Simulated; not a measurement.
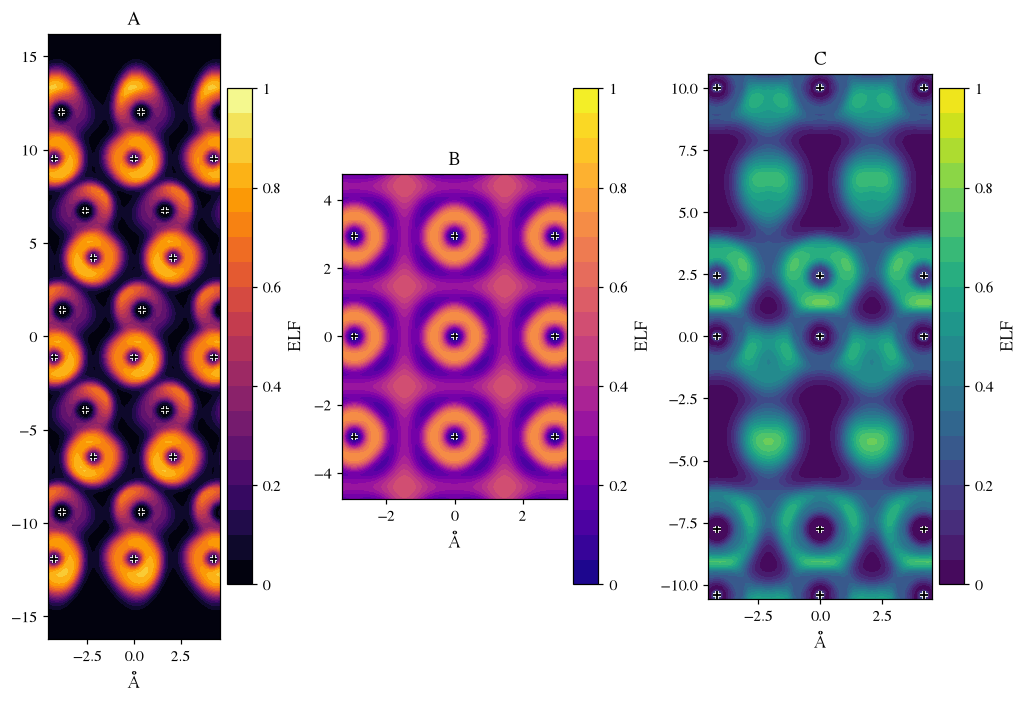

The electron localisation function of 3 systems, each on a plane through atoms (crosses mark nuclei in the plane).

Method: DFT PBEsol, scalar-relativistic, plane waves, PAW.

System 1: Ga2SbAs, the (100) plane of the conventional cell. Space group R3m.

```
Ga Sb As
1.0
     4.16623    0.00000    0.00000
    -2.08311    3.60806    0.00000
     0.00000    0.00000   20.43201
Ga Sb As
6 3 3
Direct
  0.00000 0.00000 0.00506
  0.66667 0.33333 0.33839
  0.33333 0.66667 0.67172
  0.33333 0.66667 0.16192
  0.00000 0.00000 0.49525
  0.66667 0.33333 0.82859
  0.33333 0.66667 0.29140
  0.00000 0.00000 0.62474
  0.66667 0.33333 0.95807
  0.00000 0.00000 0.12496
  0.66667 0.33333 0.45829
  0.33333 0.66667 0.79162
```

System 2: GeSe (slab), the (100) plane of the calculation cell, a cut from vacuum to vacuum. 

System 3: Ta, the (001) plane of the conventional cell. Space group I4/mmm; computed pressure about −6 GPa in this cell; computed without spin polarisation.

Which map belongs to which system?

Panel A is system 2, GeSe: the plane holds Se and Ge. Ge–Se (2.51 Å): the ELF is about 0.70 at the midpoint. Panel B is system 3, Ta: the plane holds Ta. Ta–Ta (2.94 Å): the ELF is about 0.30 at the midpoint. Panel C is system 1, Ga2SbAs: the plane holds Ga, Sb and As. Ga–As (2.45 Å): the ELF peaks at about 0.75 between the atoms.

Wall time of the runs: PBEsol single point, 8.4 s on one thread of Intel Xeon Platinum 8488C (Sapphire Rapids); PBEsol cell relaxation (4 atoms), 2.4 min on one thread of Intel Xeon 6975P-C (Granite Rapids); PBEsol relaxation (20 atoms), 23 min on 2 threads of Arm Neoverse V2. Each time covers all that its run computed. The hosts were shared, so the times are rough. The program was a development build.
